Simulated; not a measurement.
# Calculations on MoP and related structures

### Relaxation

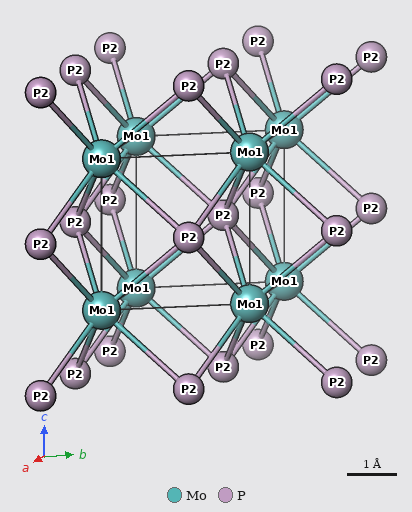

Starting structure of a crystal of MoP (set up in P-6m2). A ball-and-stick model of the cell of the calculation, seen slightly off an axis.

All numbers below come from an electronic-structure code, DFT PBEsol, scalar-relativistic, plane waves, PAW.

The input:
```yaml
crystal:
  lattice:
    - [3.2230000535, 0.0, 0.0]
    - [-1.6115000268, 2.7911999227, 0.0]
    - [0.0, 0.0, 3.191]
  atoms:
    - { symbol: Mo, position: [0.0, 0.0, 0.0] }
    - { symbol: P, position: [0.3333333333, 0.6666666667, 0.5] }
basis:
  ecutwfc: 420
kpoints:
  mp_grid: { grid: [18, 18, 14] }
hamiltonian:
  xc: pbesol
scf:
  occupations: { method: gaussian, width: 0.1 }
output:
  forces: true
  stress: true
  eigenvalues: true
  write_density: true
  write_potential: true
  elf: true
  volumetric_format: npy
relax:
  adjacent_minimum: "off"
  f_tol: 0.005
  max_steps: 80
  cell: { stress_tol: 0.05 }
```

Run as
```bash
dft run input.yaml --threads 1 --pin off --max-ram 2560MiB --backend cpu --events-out ev --progress --plain --runs-dir out
```

### Predict the outcome.

Over 3 accepted moves (4 points after the start) the energy falls by 5.3 meV per cell of the calculation. All forces vanish by symmetry, so only the cell relaxes. Pressure: −3.70 GPa at the start and −0.01 GPa at the end. At 1 point the geometry stayed and the basis and grid were re-selected for the new cell (energy shift of 0.1 meV per cell of the calculation at most each time). No atom moves by more than 0.005 Å relative to the cell. The drawn cell changes as follows: a = b 3.223 → 3.206 Å (−0.5 %), c 3.191 → 3.174 Å (−0.5 %); the volume changes by −1.6 %. Near-neighbour distances that change, for instance: Mo1–P2 2.451 → 2.438 Å. The space group stays P-6m2 (No. 187). The run took 31 s on 1 thread of Intel(R) Xeon(R) 6975P-C (Granite Rapids), on a shared host, peak memory 0.51 GiB.

### Relaxation

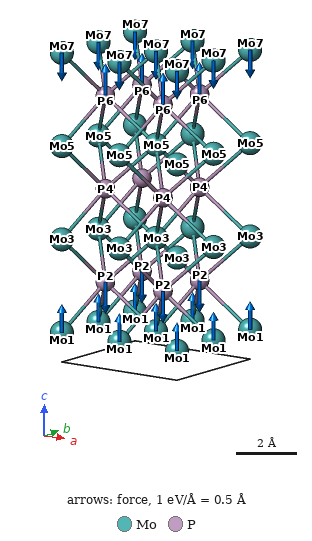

Starting geometry of a slab of composition Mo$_{4}$P$_{3}$ (cut from the P-6m2 phase) with the computed forces as blue arrows. A ball-and-stick model of the 2 × 2 repeat of the cell, outlined in the plane, without the vacuum, seen slightly off an axis.

Case: (0 0 1) slab, atoms relaxed. The slab is the (0 0 1) face of MoP.

Level of theory: DFT PBEsol, scalar-relativistic, plane waves, PAW.

Input
```yaml
crystal:
  lattice:
    - [3.2062346798, 0.0, 0.0]
    - [-1.6031173399, 2.7766806832, 0.0]
    - [0.0, 0.0, 24.522405294]
  atoms:
    - { symbol: Mo, position: [0.0, 0.0, 0.3058427552] }
    - { symbol: P, position: [0.3333333333, 0.6666666667, 0.3705618368] }
    - { symbol: Mo, position: [0.0, 0.0, 0.4352809184] }
    - { symbol: P, position: [0.3333333333, 0.6666666667, 0.5] }
    - { symbol: Mo, position: [0.0, 0.0, 0.5647190816] }
    - { symbol: P, position: [0.3333333333, 0.6666666667, 0.6294381632] }
    - { symbol: Mo, position: [0.0, 0.0, 0.6941572448] }
basis:
  ecutwfc: 420
kpoints:
  mp_grid: { grid: [12, 12, 1] }
hamiltonian:
  xc: pbesol
scf:
  occupations: { method: gaussian, width: 0.1 }
output:
  forces: true
  eigenvalues: true
  write_density: true
  write_potential: true
  elf: true
  volumetric_format: npy
relax:
  adjacent_minimum: "off"
  f_tol: 0.02
  max_steps: 60
efield:
  axis: 3
  dipole_correction: true
  ramp_width: 0.04
```

Launched with:
```bash
dft run input.yaml --threads 1 --pin off --max-ram 2560MiB --backend cpu --events-out ev --progress --plain --runs-dir out
```

Is this structure relaxed? If not, where do the atoms go?

Answer. It isn't relaxed: the largest force vector, on P atoms, is 2.19 eV/Å. The atoms end up moving mostly along the starting forces (cosine between the two patterns 0.99). The energy falls by 0.388 eV per cell of the calculation in 3 geometry steps. Largest force component: 2.2 eV/Å at the start, 0.016 eV/Å at the end. The largest moves relative to the layer's centre, 0.092 Å, are those of Mo1 and Mo7. Mo1 goes along the normal (+c). Largest moves by element: Mo 0.092 Å, P 0.085 Å. The cell stays as it was. Among the contacts that change: Mo1–P2 2.438 → 2.327 Å, Mo1–Mo3 3.174 → 3.075 Å, Mo5–P6 2.438 → 2.489 Å, Mo3–P4 2.438 → 2.443 Å. Bond angles that change, for instance: P2–Mo1–P2 82.2° → 87.1°, Mo1–P2–Mo1 82.2° → 87.1°, Mo3–P2–Mo3 82.2° → 80.2°.

### A change

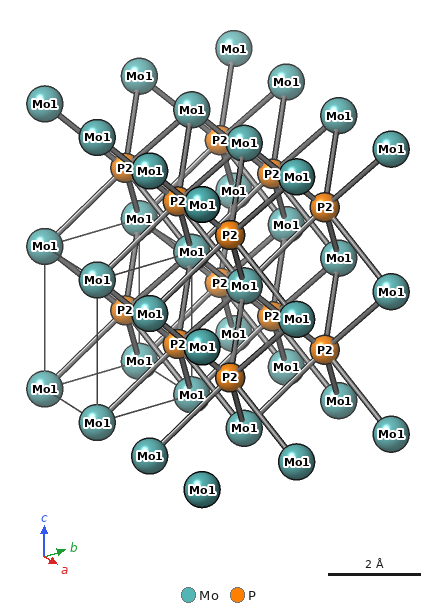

Reference structure: a crystal of MoP (set up in P-6m2). The picture is a ball-and-stick view of the cell of the calculation, repeated 3 × 2 × 2 with one cell outlined, seen slightly off an axis.

These are results of DFT PBE, scalar-relativistic, plane waves, PAW, not measurements. (plane-wave cutoff 420 eV; k-point mesh 18 × 18 × 16; occupations gaussian; smearing width 0.1 eV; no spin polarisation)

The variant: Equal strain along all axes, −4.0 %, is applied. Symmetry leaves the atoms no freedom, so this is a single point.

What does the calculation give for the changed structure?

Among the bonded contacts that change: Mo–P 2.460 → 2.362 Å. The space group stays P-6m2 (No. 187). It costs 167 meV per atom. Pressure: 0.0 GPa before, 35.7 GPa after. The principal stresses (compression positive) are 41.8 GPa along c and 32.7 GPa across it. All forces vanish by symmetry.

Drawn alike, the variant:

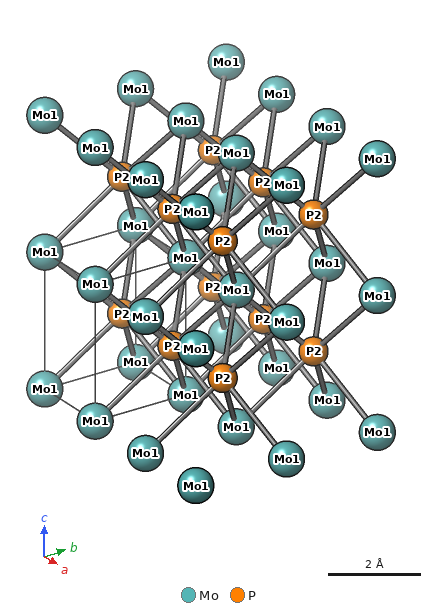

### Series

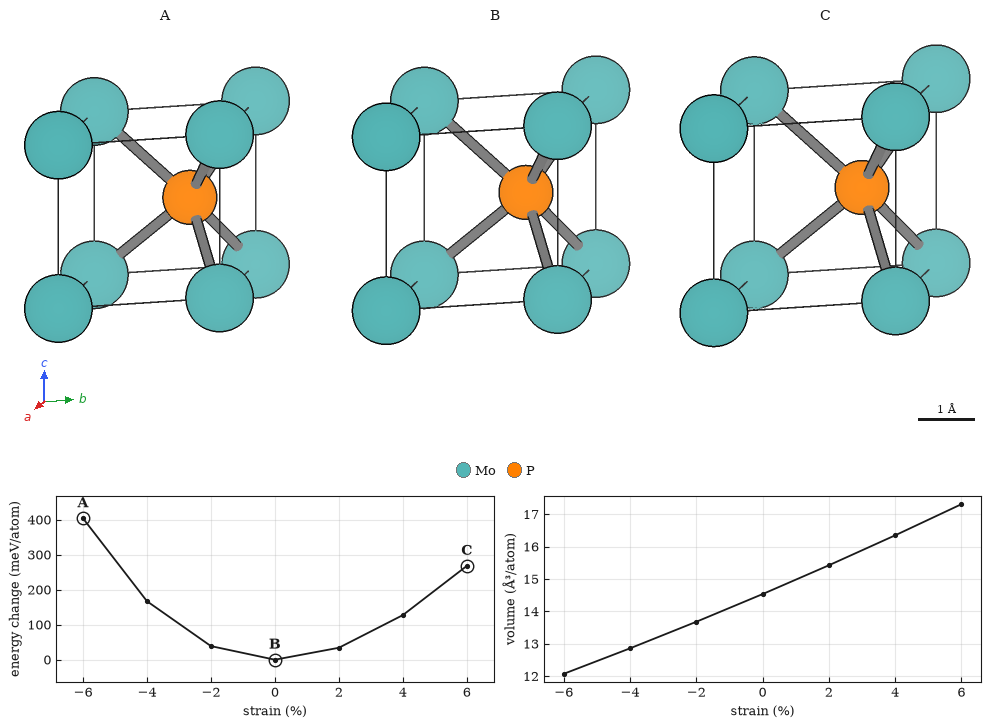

Members of a series of calculations on a crystal of MoP (set up in P-6m2), marked on the first curve. The picture is a ball-and-stick view of the cell of the calculation, seen slightly off an axis.

These are results of an electronic-structure code, DFT PBE, scalar-relativistic, plane waves, PAW, not measurements. Settings: plane-wave cutoff 420 eV; k-point mesh 18 × 18 × 16; occupations gaussian; smearing width 0.1 eV; no spin polarisation.

### Describe the series.

Equal strain along all axes, cell held, atoms relaxed. A (strain −6.0 %): energy change 404 meV/atom, volume 12.07 Å³ per atom. B (strain 0.0 %): energy change 0.0 meV/atom, volume 14.53 Å³ per atom. C (strain 6.0 %): energy change 268 meV/atom, volume 17.31 Å³ per atom. The rest compares A with C. Cell: a = b 3.047 → 3.436 Å (+12.8 %), c 3.004 → 3.387 Å (+12.8 %). Volume +43.4 %. Near-neighbour distances before and after: Mo–P 2.313 → 2.608 Å.
